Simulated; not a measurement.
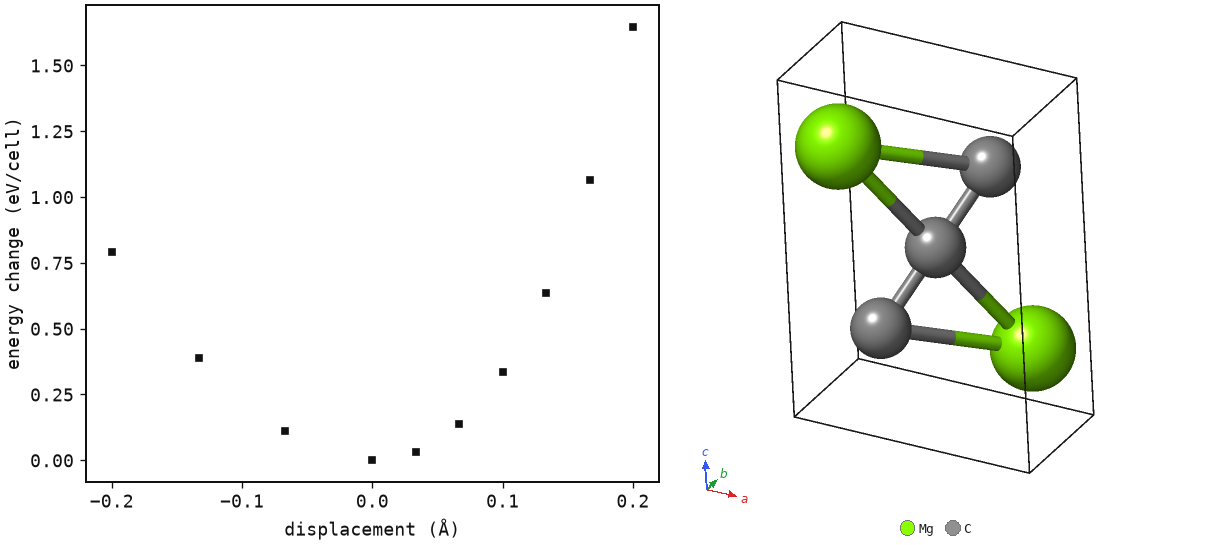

The figure shows the energy change against displacement for Mg₂C₃, space group C2/m (No. 12). The cell is drawn beside the plot.

The given structure:
```xyz
5
Lattice="2.3870 -2.3394 -0.0063 2.3870 2.3394 -0.0063 -1.2254 0.0000 4.8584" Properties=species:S:1:pos:R:3 pbc="T T T"
Mg    3.6154    0.0000    0.9538
Mg   -0.0667    0.0000    3.8919
C     1.1317    0.0000    1.2664
C     2.4170    0.0000    3.5793
C     1.7743    0.0000    2.4229
```

Calculation: one atom of a crystal moved along a line, all else fixed, by plane-wave density functional theory with PAW datasets, free energies less that of the undisturbed cell, pressure positive in compression; scalar-relativistic. Level: r2SCAN, no spin polarisation.

```json
{"setting": "wave cutoff", "value": "500 eV"}
{"setting": "k mesh", "value": "8×8×6"}
{"setting": "occupations", "value": "Gaussian"}
{"setting": "smearing width", "value": "0.05 eV"}
{"setting": "k shift", "value": "(0, 0, 0) (mesh steps)"}
{"setting": "start", "value": "relaxed"}
{"setting": "moved atom", "value": "3"}
{"setting": "direction", "value": "(0.4857, 0, 0.8741) (Cartesian unit vector)"}
```

From this curve and the settings, what does the calculation give for the force along the direction (sum over moved atoms), pressure and gap on the k mesh at the same points?

The force along the direction (sum over moved atoms) falls from 6.7 eV/Å at displacement −0.2000 Å to −20.0 eV/Å at 0.2000 Å, and changes sign near 0.000 Å. The pressure rises from −5.1 GPa at displacement −0.2000 Å to 20.4 GPa at 0.2000 Å, and changes sign near 0.000 Å. The gap on the k mesh stays open and runs from 1.445 eV at displacement −0.2000 Å to 2.088 eV at 0.2000 Å, with its largest value, 2.107 eV, at 0.1667 Å.

```json
{"displacement (Å)": "-0.2000", "force along the direction (sum over moved atoms) (eV/Å)": "6.7", "pressure (GPa)": "-5.1", "gap on the k mesh (eV)": "1.445"}
{"displacement (Å)": "-0.1333", "force along the direction (sum over moved atoms) (eV/Å)": "5.2", "pressure (GPa)": "-4.6", "gap on the k mesh (eV)": "1.591"}
{"displacement (Å)": "-0.0667", "force along the direction (sum over moved atoms) (eV/Å)": "3.1", "pressure (GPa)": "-3.0", "gap on the k mesh (eV)": "1.734"}
{"displacement (Å)": "0.0000", "force along the direction (sum over moved atoms) (eV/Å)": "0.0", "pressure (GPa)": "0.0", "gap on the k mesh (eV)": "1.867"}
{"displacement (Å)": "0.0333", "force along the direction (sum over moved atoms) (eV/Å)": "-2.0", "pressure (GPa)": "2.1", "gap on the k mesh (eV)": "1.927"}
{"displacement (Å)": "0.0667", "force along the direction (sum over moved atoms) (eV/Å)": "-4.5", "pressure (GPa)": "4.6", "gap on the k mesh (eV)": "1.982"}
{"displacement (Å)": "0.1000", "force along the direction (sum over moved atoms) (eV/Å)": "-7.4", "pressure (GPa)": "7.6", "gap on the k mesh (eV)": "2.030"}
{"displacement (Å)": "0.1333", "force along the direction (sum over moved atoms) (eV/Å)": "-10.9", "pressure (GPa)": "11.2", "gap on the k mesh (eV)": "2.072"}
{"displacement (Å)": "0.1667", "force along the direction (sum over moved atoms) (eV/Å)": "-15.0", "pressure (GPa)": "15.5", "gap on the k mesh (eV)": "2.107"}
{"displacement (Å)": "0.2000", "force along the direction (sum over moved atoms) (eV/Å)": "-20.0", "pressure (GPa)": "20.4", "gap on the k mesh (eV)": "2.088"}
```

Time and hardware: 10 of the runs behind this (r2SCAN single point; inputs of 5 atoms) took 16 to 28 s of wall time each (median 21 s), on one thread of Arm Neoverse V2. Launch command: `dft run input.yaml --threads 1 --pin off --max-ram 2560MiB --backend cpu --events-out ev --progress --plain --runs-dir out`. The hosts were shared, so the times are rough. The program was a development build.
